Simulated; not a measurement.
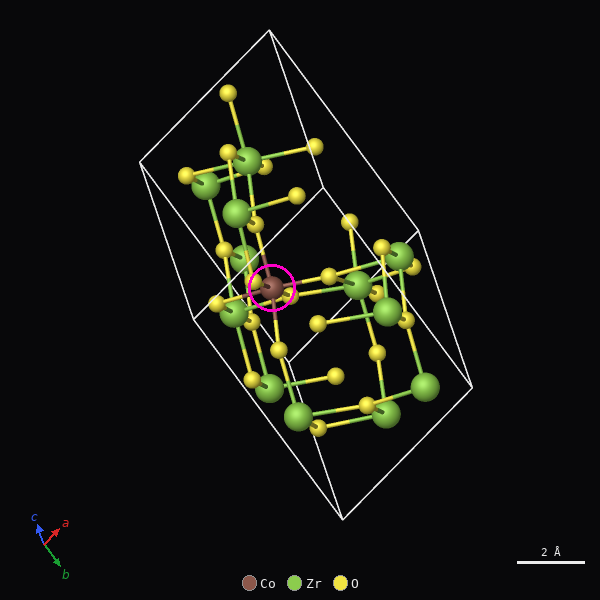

The image is a ball-and-stick drawing of a crystal, viewed from a general direction. Thin lines show the supercell, with boundary atoms drawn in all their periodic places. The host is ZrO₂, in a cell of 30 sites, and the cell carries a charge of +1. A ring marks the defect's site.

Where does the cell differ from the host, and how?

Cobalt on a zirconium site (a substitutional impurity). It is bonded to six O in a distorted octahedral arrangement at about 1.8 to 2.0 Å. Some metal-metal contacts may not be counted.

Theory: DFT PBE, scalar-relativistic, plane waves, PAW. Numerical settings: E_cut = 420 eV, k-grid 2×2×2, Gaussian smearing of 0.01 eV, collinear spins.

Is the defect spin-polarised?

Yes, a net moment of 2.0 μB per cell in this solution.

The atoms were relaxed in the host's cell with DFT PBE, scalar-relativistic, plane waves, PAW.

Timing: the PBE relaxation behind this (30 atoms in its input) took 31 s on 4 threads of Intel Xeon 6975P-C (Granite Rapids), with a peak memory of 1.8 GiB. The machine was shared, and the program was a development build.
